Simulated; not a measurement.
# Zr₂SiO₄: single-point calculation (part 1 of 2)

The run: single-point calculation of Zr₂SiO₄ (slab, 7 atoms in the cell). Method and program: DFT PBE+D3(BJ), scalar-relativistic, plane waves, PAW, PAW set soft_1, spin-polarised.

The structure derives from an entry of the Crystallography Open Database. Figures and captions count atoms from 1; the log counts them from 0 in places.

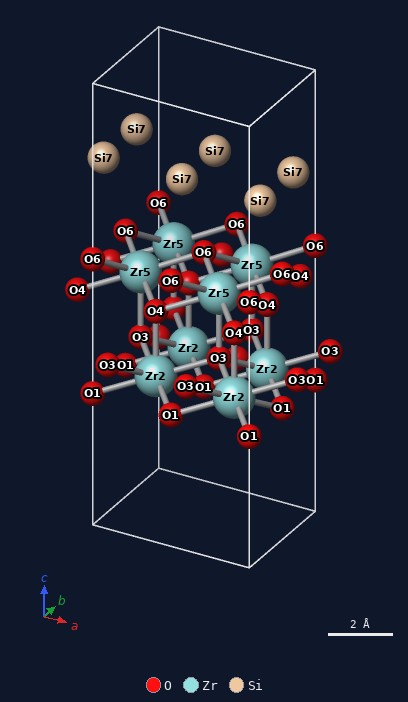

*The structure (ball-and-stick view of the 2 × 2 repeat of the cell, with the vacuum cut short, seen slightly off an axis; bonded neighbours outside the cell are drawn too; atoms are numbered from 1 in the order of the input). An atom can appear more than once, as a periodic image.*

**Key numbers**

```tsv
quantity	value
outcome	converged
electrons treated	52
free energy	−11280.9818 eV
work function, top face	4.57 eV
work function, bottom face	3.83 eV
Fermi energy	1.915 eV
gap on the k-point mesh	none (metallic)
net moment of the cell	0.00 μB
integrated absolute moment	0.00 μB
work function (upper face)	4.57 eV
largest force (length of the vector)	0.580 eV/Å
hardware	1 thread of Arm Neoverse V1, 24 GiB of memory available, shared host
wall time	3.9 min
peak memory	0.73 GiB
```

**Remarks**

Warnings of the run: starting moments were lost or changed; the exchange-correlation potential is rough where the density is thin.

**The input**
```yaml
crystal:
  lattice:
    - [3.597441458, 0.0, 0.0]
    - [-1.798720729, 3.1154756913, 0.0]
    - [0.0, 0.0, 21.3728427344]
  atoms:
    - { symbol: O, position: [0.0, 0.0, 0.1871533913] }
    - { symbol: Zr, position: [0.6666666667, 0.3333333333, 0.221511229] }
    - { symbol: O, position: [0.3333333333, 0.6666666667, 0.2558690668] }
    - { symbol: O, position: [0.6666666667, 0.3333333333, 0.3197992968] }
    - { symbol: Zr, position: [0.3333333333, 0.6666666667, 0.3546358399] }
    - { symbol: O, position: [0.0, 0.0, 0.3917514782] }
    - { symbol: Si, position: [0.0, 0.3333333333, 0.5321165217], spin: 2.0 }
basis:
  ecutwfc: 420
kpoints:
  mp_grid: { grid: [9, 9, 1] }
hamiltonian:
  xc: pbe
  pseudopotentials: { kind: paw, paw: { folder: soft_1 } }
  dispersion: d3bj
scf:
  occupations: { method: gaussian, width: 0.05 }
output:
  forces: true
  eigenvalues: true
  populations: true
  write_density: true
  write_potential: true
  elf: true
  volumetric_format: npy
magnetization:
  spin_polarized: true
efield:
  axis: 3
  dipole_correction: true
  ramp_width: 0.04
```

Run as:
```bash
dft run input.yaml --threads 1 --pin off --max-ram 3072MiB --backend cpu --events-out ev --progress --plain --runs-dir out
```

**Log**
```
Engine: dft, aarch64-unknown-linux-gnu
Pseudopotentials: kind: paw
Pseudopotential: O, paw, valence charge 6, recommended cutoff 420 eV (normal), [file]
Pseudopotential: Zr, paw, valence charge 12, recommended cutoff 420 eV (normal), [file]
Pseudopotential: Si, paw, valence charge 4, recommended cutoff 420 eV (normal), [file]
Functional definition: PBE
  parameter kappa = 0.804
  parameter beta = 0.06672455060314922
  exchange = pbe_x(kappa = kappa, mu = beta*pi^2/3)
  correlation = pbe_c(beta = beta)
Crystal: 7 atoms, lattice volume = 239.541 Å³
Basis set: ecut = 420 eV, 4583 PW (Γ), exchange–correlation on 50×50×288 points (8 copies of the dense FFT grid, shifted against one another)
Bands: 34, of which v1, the nominal top of the filled ones, is band 26 counted from 1 (25 counted from 0)
Symmetry: 1 space group operations
k-points: 41 of 81 (time reversal used)
Non-local potential: O, projectors of the file, l = 0: 2, l = 1: 2, l = 2: 1
Non-local potential: Zr, projectors of the file, l = 0: 3, l = 1: 2, l = 2: 2, l = 3: 1
Non-local potential: Si, projectors of the file, l = 0: 2, l = 1: 2, l = 2: 1
PAW form: soft (Blöchl's): semilocal exchange-correlation on the pseudo side does not see the compensation charge
PAW one-centre angular grid: O, 110 points (default); XC on 64 Gauss nodes
PAW one-centre angular grid: Zr, 590 points (default); XC on 64 Gauss nodes
PAW one-centre angular grid: Si, 110 points (default); XC on 64 Gauss nodes
Initial density: superposition of atomic densities (neutral atoms: chi_scale 0, normalization atom)
Starting moments: Σ|m| = 2 μB on 1 of 7 sites
Initial wavefunctions: pseudopotential atomic-orbital guess
Functional: x = pbe(κ = 0.804, μ = 0.2195149727645171), c = pbe(β = 0.06672455060314922)
SCF iter   1: F=—  HF=-11290.288520 eV  |F-HF|=—  |Δ(HF+E_count)|=         —  Δρ=5.70e-2 (↑5.70e-2 ↓5.65e-2)  dr2=3.47e1  dr2_m=1.08e-1  M=0.904 μB ∫|m|=0.904 μB  β_m=0.55  ethr=3.10e-3  p=-0.000 e·Å  D=-1.45e-7 V/Å  ΔV_dip=0.00 eV  dr2_dipole=7.51e-2  V_vac-E_F(+/−)=5.16/5.16 eV  ⟨swp⟩=7.8  Hψ=13931  notcnv=0
Mixer restart at iter 1: flushing history
efield: sawtooth ramp at fractional position 0.8396 (placed from the atoms, in the widest stretch of the axis that holds none; the zero of the levels goes with the place), width 0.0400; the density the first Hamiltonian is built on has a dipole p = -0.000 e·Å; the dipole correction subtracts the counter field D = -1.45e-7 V/Å, which shifts the + side's vacuum level by +0.00 eV against the − side's; the planar-averaged density in the ramp window peaks in size at 5.4e-7 e/Å³
preconditioner: auto → LDOS  [metal: Δε(μ)=0.002 eV  Ē_g=9.474 eV  σ=0.050 eV  W_gap=0.03  n_scr=44 (ndim 8)  ℏωp=12.7 eV  f_vac=0.491  D(μ)=2.41/eV (n_scr^D=8)]
spin=Collinear: LDOS preconditioning applied to the charge; magnetization (m = ρ↑ − ρ↓) channel mixes plain (no charge-response kernel on spin).
SCF iter   2: F=—  HF=-11282.993469 eV  |F-HF|=—  |Δ(HF+E_count)|=    7.30e0  Δρ=2.57e-2 (↑2.57e-2 ↓2.50e-2)  dr2=8.28e0  dr2_m=8.67e-2  M=0.359 μB ∫|m|=0.362 μB  β_m=0.41  ethr=3.10e-3  p=-0.091 e·Å  D=-6.87e-2 V/Å  ΔV_dip=1.47 eV  dr2_dipole=1.74e-1  V_vac-E_F(+/−)=5.09/3.62 eV  ⟨swp⟩=3.8  Hψ=7682  notcnv=0  defer=143
density mixer auto → msr1: a metal under ldos (density of states about μ 1.58 of a free-electron gas's, 44 screened modes)
SCF iter   3: F=—  HF=-11281.115880 eV  |F-HF|=—  |Δ(HF+E_count)|=    1.88e0  Δρ=1.01e-2 (↑1.01e-2 ↓9.37e-3)  dr2=1.79e0  dr2_m=1.19e-2  M=0.155 μB ∫|m|=0.161 μB  β_m=0.46  ethr=3.10e-3  p=-0.155 e·Å  D=-1.17e-1 V/Å  ΔV_dip=2.50 eV  dr2_dipole=8.38e-1  V_vac-E_F(+/−)=5.06/2.56 eV  ⟨swp⟩=3.5  Hψ=6263  notcnv=0  defer=127
SCF iter   4: F=—  HF=-11281.018905 eV  |F-HF|=—  |Δ(HF+E_count)|=   9.70e-2  Δρ=4.77e-3 (↑4.77e-3 ↓4.45e-3)  dr2=3.28e-1  dr2_m=3.73e-3  M=0.169 μB ∫|m|=0.171 μB  β_m=0.61  ethr=3.10e-3  p=-0.131 e·Å  D=-9.89e-2 V/Å  ΔV_dip=2.11 eV  dr2_dipole=1.25e-1  V_vac-E_F(+/−)=4.84/2.72 eV  ⟨swp⟩=2.1  Hψ=3810  notcnv=0  defer=107
SCF iter   5: F=—  HF=-11281.002227 eV  |F-HF|=—  |Δ(HF+E_count)|=   1.67e-2  Δρ=2.43e-3 (↑2.43e-3 ↓2.33e-3)  dr2=9.71e-2  dr2_m=4.99e-4  M=0.109 μB ∫|m|=0.115 μB  β_m=0.52  ethr=6.30e-4  p=-0.101 e·Å  D=-7.60e-2 V/Å  ΔV_dip=1.62 eV  dr2_dipole=3.49e-2  V_vac-E_F(+/−)=4.75/3.12 eV  ⟨swp⟩=2.7  Hψ=4417  notcnv=0  defer=107
SCF iter   6: F=—  HF=-11280.987526 eV  |F-HF|=—  |Δ(HF+E_count)|=   1.47e-2  Δρ=9.31e-4 (↑9.31e-4 ↓8.05e-4)  dr2=3.13e-2  dr2_m=2.32e-4  M=0.084 μB ∫|m|=0.094 μB  β_m=0.70  ethr=1.87e-4  p=-0.083 e·Å  D=-6.26e-2 V/Å  ΔV_dip=1.34 eV  dr2_dipole=1.57e-2  V_vac-E_F(+/−)=4.72/3.38 eV  ⟨swp⟩=3.1  Hψ=5095  notcnv=0  defer=149
SCF iter   7: F=—  HF=-11280.983769 eV  |F-HF|=—  |Δ(HF+E_count)|=   3.76e-3  Δρ=8.46e-4 (↑8.46e-4 ↓8.17e-4)  dr2=1.10e-2  dr2_m=5.76e-5  M=0.062 μB ∫|m|=0.073 μB  β_m=0.72  ethr=6.01e-5  p=-0.067 e·Å  D=-5.02e-2 V/Å  ΔV_dip=1.07 eV  dr2_dipole=3.68e-3  V_vac-E_F(+/−)=4.66/3.59 eV  ⟨swp⟩=2.3  Hψ=4007  notcnv=0  defer=151
SCF iter   8: F=—  HF=-11280.983632 eV  |F-HF|=—  |Δ(HF+E_count)|=   1.36e-4  Δρ=4.62e-4 (↑4.62e-4 ↓4.33e-4)  dr2=8.89e-3  dr2_m=3.09e-5  M=0.049 μB ∫|m|=0.061 μB  β_m=0.55  ethr=2.11e-5  p=-0.062 e·Å  D=-4.69e-2 V/Å  ΔV_dip=1.00 eV  dr2_dipole=3.54e-3  V_vac-E_F(+/−)=4.62/3.62 eV  ⟨swp⟩=2.2  Hψ=4598  notcnv=0  defer=162
SCF iter   9: F=—  HF=-11280.981849 eV  |F-HF|=—  |Δ(HF+E_count)|=   1.78e-3  Δρ=1.82e-4 (↑1.82e-4 ↓1.40e-4)  dr2=9.78e-4  dr2_m=1.52e-5  M=0.040 μB ∫|m|=0.051 μB  β_m=0.55  ethr=1.71e-5  p=-0.052 e·Å  D=-3.93e-2 V/Å  ΔV_dip=0.84 eV  dr2_dipole=3.91e-4  V_vac-E_F(+/−)=4.60/3.76 eV  ⟨swp⟩=2.3  Hψ=3913  notcnv=0  defer=163
SCF iter  10: F=—  HF=-11280.981760 eV  |F-HF|=—  |Δ(HF+E_count)|=   8.98e-5  Δρ=1.60e-4 (↑1.60e-4 ↓1.47e-4)  dr2=3.37e-4  dr2_m=1.01e-5  M=0.033 μB ∫|m|=0.043 μB  β_m=0.50  ethr=1.88e-6  p=-0.049 e·Å  D=-3.73e-2 V/Å  ΔV_dip=0.80 eV  dr2_dipole=1.45e-4  V_vac-E_F(+/−)=4.58/3.79 eV  ⟨swp⟩=2.0  Hψ=3948  notcnv=0  defer=163
SCF iter  11: F=—  HF=-11280.981754 eV  |F-HF|=—  |Δ(HF+E_count)|=   5.21e-6  Δρ=8.32e-5 (↑8.32e-5 ↓6.90e-5)  dr2=3.28e-5  dr2_m=5.71e-6  M=0.027 μB ∫|m|=0.036 μB  β_m=0.50  ethr=6.49e-7  p=-0.046 e·Å  D=-3.51e-2 V/Å  ΔV_dip=0.75 eV  dr2_dipole=5.09e-6  V_vac-E_F(+/−)=4.57/3.82 eV  ⟨swp⟩=2.0  Hψ=3941  notcnv=0  defer=163
SCF iter  12: F=—  HF=-11280.981787 eV  |F-HF|=—  |Δ(HF+E_count)|=   3.29e-5  Δρ=4.88e-5 (↑4.88e-5 ↓4.69e-5)  dr2=6.90e-6  dr2_m=3.55e-6  M=0.024 μB ∫|m|=0.031 μB  β_m=0.54  ethr=6.31e-8  p=-0.046 e·Å  D=-3.45e-2 V/Å  ΔV_dip=0.74 eV  dr2_dipole=3.99e-7  V_vac-E_F(+/−)=4.57/3.83 eV  ⟨swp⟩=2.9  Hψ=4495  notcnv=0  defer=163
SCF iter  13: F=—  HF=-11280.981807 eV  |F-HF|=—  |Δ(HF+E_count)|=   1.95e-5  Δρ=3.71e-5 (↑3.40e-5 ↓3.71e-5)  dr2=3.24e-6  dr2_m=2.24e-6  M=0.021 μB ∫|m|=0.027 μB  β_m=0.64  ethr=1.33e-8  p=-0.045 e·Å  D=-3.42e-2 V/Å  ΔV_dip=0.73 eV  dr2_dipole=6.30e-7  V_vac-E_F(+/−)=4.57/3.84 eV  ⟨swp⟩=3.0  Hψ=5225  notcnv=0  defer=163
SCF iter  14: F=—  HF=-11280.981820 eV  |F-HF|=—  |Δ(HF+E_count)|=   1.37e-5  Δρ=3.13e-5 (↑3.13e-5 ↓2.93e-5)  dr2=5.14e-6  dr2_m=1.45e-6  M=0.017 μB ∫|m|=0.023 μB  β_m=0.58  ethr=6.24e-9  p=-0.046 e·Å  D=-3.45e-2 V/Å  ΔV_dip=0.74 eV  dr2_dipole=8.99e-7  V_vac-E_F(+/−)=4.57/3.83 eV  ⟨swp⟩=3.0  Hψ=5262  notcnv=0  defer=163
SCF iter  15: F=—  HF=-11280.981830 eV  |F-HF|=—  |Δ(HF+E_count)|=   1.00e-5  Δρ=2.58e-5 (↑2.18e-5 ↓2.58e-5)  dr2=2.56e-6  dr2_m=7.52e-7  M=0.013 μB ∫|m|=0.018 μB  β_m=0.55  ethr=6.24e-9  p=-0.045 e·Å  D=-3.41e-2 V/Å  ΔV_dip=0.73 eV  dr2_dipole=5.01e-7  V_vac-E_F(+/−)=4.56/3.84 eV  ⟨swp⟩=3.0  Hψ=5144  notcnv=0  defer=163
SCF iter  16: F=—  HF=-11280.981837 eV  |F-HF|=—  |Δ(HF+E_count)|=   6.34e-6  Δρ=2.29e-5 (↑2.26e-5 ↓2.29e-5)  dr2=3.61e-6  dr2_m=4.04e-7  M=0.010 μB ∫|m|=0.015 μB  β_m=0.44  ethr=4.93e-9  p=-0.045 e·Å  D=-3.42e-2 V/Å  ΔV_dip=0.73 eV  dr2_dipole=1.92e-7  V_vac-E_F(+/−)=4.57/3.83 eV  ⟨swp⟩=3.0  Hψ=5354  notcnv=0  defer=163
SCF iter  17: F=—  HF=-11280.981840 eV  |F-HF|=—  |Δ(HF+E_count)|=   2.84e-6  Δρ=1.14e-5 (↑1.14e-5 ↓1.10e-5)  dr2=3.71e-7  dr2_m=1.84e-7  M=0.006 μB ∫|m|=0.012 μB  β_m=0.60  ethr=4.93e-9  p=-0.045 e·Å  D=-3.42e-2 V/Å  ΔV_dip=0.73 eV  dr2_dipole=4.07e-8  V_vac-E_F(+/−)=4.57/3.83 eV  ⟨swp⟩=3.0  Hψ=5278  notcnv=0  defer=163
SCF iter  18: F=—  HF=-11280.981841 eV  |F-HF|=—  |Δ(HF+E_count)|=   1.40e-6  Δρ=8.40e-6 (↑8.40e-6 ↓8.05e-6)  dr2=2.76e-7  dr2_m=1.11e-7  M=0.005 μB ∫|m|=0.011 μB  β_m=0.68  ethr=7.13e-10  p=-0.045 e·Å  D=-3.43e-2 V/Å  ΔV_dip=0.73 eV  dr2_dipole=3.44e-9  V_vac-E_F(+/−)=4.57/3.83 eV  ⟨swp⟩=3.0  Hψ=5148  notcnv=0  defer=163
SCF iter  19: F=—  HF=-11280.981842 eV  |F-HF|=—  |Δ(HF+E_count)|=   1.08e-6  Δρ=7.26e-6 (↑7.26e-6 ↓7.23e-6)  dr2=3.34e-7  dr2_m=6.58e-8  M=0.003 μB ∫|m|=0.009 μB  β_m=0.61  ethr=5.30e-10  p=-0.045 e·Å  D=-3.43e-2 V/Å  ΔV_dip=0.73 eV  dr2_dipole=4.66e-8  V_vac-E_F(+/−)=4.57/3.83 eV  ⟨swp⟩=3.9  Hψ=5348  notcnv=0  defer=163
SCF iter  20: F=—  HF=-11280.981842 eV  |F-HF|=—  |Δ(HF+E_count)|=   2.89e-7  Δρ=6.95e-6 (↑6.95e-6 ↓6.90e-6)  dr2=2.40e-7  dr2_m=5.57e-8  M=0.002 μB ∫|m|=0.009 μB  β_m=0.53  ethr=5.30e-10  p=-0.045 e·Å  D=-3.43e-2 V/Å  ΔV_dip=0.73 eV  dr2_dipole=2.29e-9  V_vac-E_F(+/−)=4.57/3.83 eV  ⟨swp⟩=3.0  Hψ=4686  notcnv=0  defer=163
SCF iter  21: F=—  HF=-11280.981843 eV  |F-HF|=—  |Δ(HF+E_count)|=   2.11e-7  Δρ=4.88e-6 (↑4.88e-6 ↓4.84e-6)  dr2=1.56e-8  dr2_m=4.78e-8  M=0.002 μB ∫|m|=0.008 μB  β_m=0.77  ethr=4.61e-10  p=-0.045 e·Å  D=-3.43e-2 V/Å  ΔV_dip=0.73 eV  dr2_dipole=8.61e-11  V_vac-E_F(+/−)=4.57/3.83 eV  ⟨swp⟩=3.0  Hψ=4194  notcnv=0  defer=163
SCF iter  22: F=—  HF=-11280.981843 eV  |F-HF|=—  |Δ(HF+E_count)|=   2.30e-7  Δρ=4.62e-6 (↑4.57e-6 ↓4.62e-6)  dr2=2.50e-8  dr2_m=4.05e-8  M=0.002 μB ∫|m|=0.008 μB  β_m=0.77  ethr=2.99e-11  p=-0.045 e·Å  D=-3.43e-2 V/Å  ΔV_dip=0.73 eV  dr2_dipole=1.07e-9  V_vac-E_F(+/−)=4.57/3.83 eV  ⟨swp⟩=3.7  Hψ=5428  notcnv=0  defer=163
SCF iter  23: F=—  HF=-11280.981843 eV  |F-HF|=—  |Δ(HF+E_count)|=   6.36e-7  Δρ=3.53e-6 (↑3.52e-6 ↓3.53e-6)  dr2=2.31e-8  dr2_m=2.45e-8  M=0.002 μB ∫|m|=0.006 μB  β_m=0.88  ethr=2.99e-11  p=-0.045 e·Å  D=-3.43e-2 V/Å  ΔV_dip=0.73 eV  dr2_dipole=6.10e-10  V_vac-E_F(+/−)=4.57/3.83 eV  ⟨swp⟩=4.3  Hψ=6561  notcnv=0  defer=163
SCF iter  24: F=—  HF=-11280.981844 eV  |F-HF|=—  |Δ(HF+E_count)|=   1.77e-7  Δρ=3.42e-6 (↑3.42e-6 ↓3.24e-6)  dr2=2.81e-8  dr2_m=2.02e-8  M=0.001 μB ∫|m|=0.006 μB  β_m=0.94  ethr=2.99e-11  p=-0.045 e·Å  D=-3.43e-2 V/Å  ΔV_dip=0.73 eV  dr2_dipole=6.50e-9  V_vac-E_F(+/−)=4.57/3.83 eV  ⟨swp⟩=3.9  Hψ=5874  notcnv=0  defer=163
SCF iter  25: F=—  HF=-11280.981844 eV  |F-HF|=—  |Δ(HF+E_count)|=   5.15e-7  Δρ=3.88e-6 (↑3.71e-6 ↓3.88e-6)  dr2=1.27e-7  dr2_m=9.95e-9  M=0.001 μB ∫|m|=0.004 μB  β_m=0.69  ethr=2.99e-11  p=-0.045 e·Å  D=-3.43e-2 V/Å  ΔV_dip=0.73 eV  dr2_dipole=5.31e-10  V_vac-E_F(+/−)=4.57/3.83 eV  ⟨swp⟩=4.8  Hψ=7093  notcnv=0  defer=163  recentre
SCF iter  26: F=—  HF=-11280.981844 eV  |F-HF|=—  |Δ(HF+E_count)|=   1.54e-7  Δρ=2.90e-6 (↑2.90e-6 ↓2.82e-6)  dr2=4.61e-8  dr2_m=9.24e-9  M=0.001 μB ∫|m|=0.003 μB  β_m=0.63  ethr=2.99e-11  p=-0.045 e·Å  D=-3.43e-2 V/Å  ΔV_dip=0.73 eV  dr2_dipole=3.17e-11  V_vac-E_F(+/−)=4.57/3.83 eV  ⟨swp⟩=4.0  Hψ=6943  notcnv=0  defer=163
SCF iter  27: F=—  HF=-11280.981844 eV  |F-HF|=—  |Δ(HF+E_count)|=   1.61e-7  Δρ=1.63e-6 (↑1.59e-6 ↓1.63e-6)  dr2=5.97e-9  dr2_m=4.22e-9  M=0.000 μB ∫|m|=0.001 μB  β_m=0.64  ethr=2.99e-11  p=-0.045 e·Å  D=-3.43e-2 V/Å  ΔV_dip=0.73 eV  dr2_dipole=1.04e-11  V_vac-E_F(+/−)=4.57/3.83 eV  ⟨swp⟩=4.1  Hψ=6448  notcnv=0  defer=163
SCF iter  28: F=—  HF=-11280.981845 eV  |F-HF|=—  |Δ(HF+E_count)|=   3.94e-8  Δρ=9.68e-7 (↑9.18e-7 ↓9.68e-7)  dr2=1.52e-9  dr2_m=1.75e-9  M=0.000 μB ∫|m|=0.001 μB  β_m=0.82  ethr=1.15e-11  p=-0.045 e·Å  D=-3.43e-2 V/Å  ΔV_dip=0.73 eV  dr2_dipole=4.05e-11  V_vac-E_F(+/−)=4.57/3.83 eV  ⟨swp⟩=4.0  Hψ=6329  notcnv=0  defer=163
SCF iter  29: F=—  HF=-11280.981845 eV  |F-HF|=—  |Δ(HF+E_count)|=   1.37e-8  Δρ=8.69e-7 (↑8.62e-7 ↓8.69e-7)  dr2=4.71e-9  dr2_m=6.88e-10  M=0.000 μB ∫|m|=0.000 μB  β_m=0.71  ethr=2.93e-12  p=-0.045 e·Å  D=-3.43e-2 V/Å  ΔV_dip=0.73 eV  dr2_dipole=1.83e-11  V_vac-E_F(+/−)=4.57/3.83 eV  ⟨swp⟩=4.1  Hψ=6158  notcnv=0  defer=163
SCF iter  30: F=—  HF=-11280.981845 eV  |F-HF|=—  |Δ(HF+E_count)|=   6.23e-9  Δρ=5.52e-7 (↑5.46e-7 ↓5.52e-7)  dr2=2.79e-9  dr2_m=2.21e-10  M=0.000 μB ∫|m|=0.000 μB  β_m=0.61  ethr=2.93e-12  p=-0.045 e·Å  D=-3.43e-2 V/Å  ΔV_dip=0.73 eV  dr2_dipole=3.51e-11  V_vac-E_F(+/−)=4.57/3.83 eV  ⟨swp⟩=4.0  Hψ=6321  notcnv=0  defer=163
SCF iter  31: F=—  HF=-11280.981845 eV  |F-HF|=—  |Δ(HF+E_count)|=   1.28e-9  Δρ=2.83e-7 (↑2.83e-7 ↓2.45e-7)  dr2=4.32e-10  dr2_m=9.23e-11  M=0.000 μB ∫|m|=0.000 μB  β_m=0.61  ethr=2.93e-12  p=-0.045 e·Å  D=-3.43e-2 V/Å  ΔV_dip=0.73 eV  dr2_dipole=4.91e-11  V_vac-E_F(+/−)=4.57/3.83 eV  ⟨swp⟩=16.6  Hψ=21987  notcnv=0
SCF iter  32: F=—  HF=-11280.981845 eV  |F-HF|=—  |Δ(HF+E_count)|=  7.93e-10  Δρ=2.12e-7 (↑2.12e-7 ↓1.88e-7)  dr2=2.34e-10  dr2_m=6.39e-11  M=0.000 μB ∫|m|=0.000 μB  β_m=0.60  ethr=1.00e-12  p=-0.045 e·Å  D=-3.43e-2 V/Å  ΔV_dip=0.73 eV  dr2_dipole=1.90e-11  V_vac-E_F(+/−)=4.57/3.83 eV  ⟨swp⟩=8.3  Hψ=15087  notcnv=0
SCF iter  33: F=-11280.981845 eV  HF=-11280.981845 eV  |F-HF|=1.09e-10  |Δ(HF+E_count)|=  4.27e-10  Δρ=1.84e-7 (↑1.84e-7 ↓1.83e-7)  dr2=1.20e-10  dr2_m=4.63e-11  M=0.000 μB ∫|m|=0.000 μB  ethr=1.00e-12  p=-0.045 e·Å  D=-3.43e-2 V/Å  ΔV_dip=0.73 eV  dr2_dipole=6.89e-13  V_vac-E_F(+/−)=4.57/3.83 eV  ⟨swp⟩=8.2  Hψ=14927  notcnv=0
SCF 1 converged in 33 iterations: F = -11280.981845 eV  dr2 = 1.20e-10
  greatest PAW one-centre occupation: 0.997 electrons in one spin orbital (limit 2), on the Zr atom at site 1 (counted from 0), in its partial waves of l = 0
```
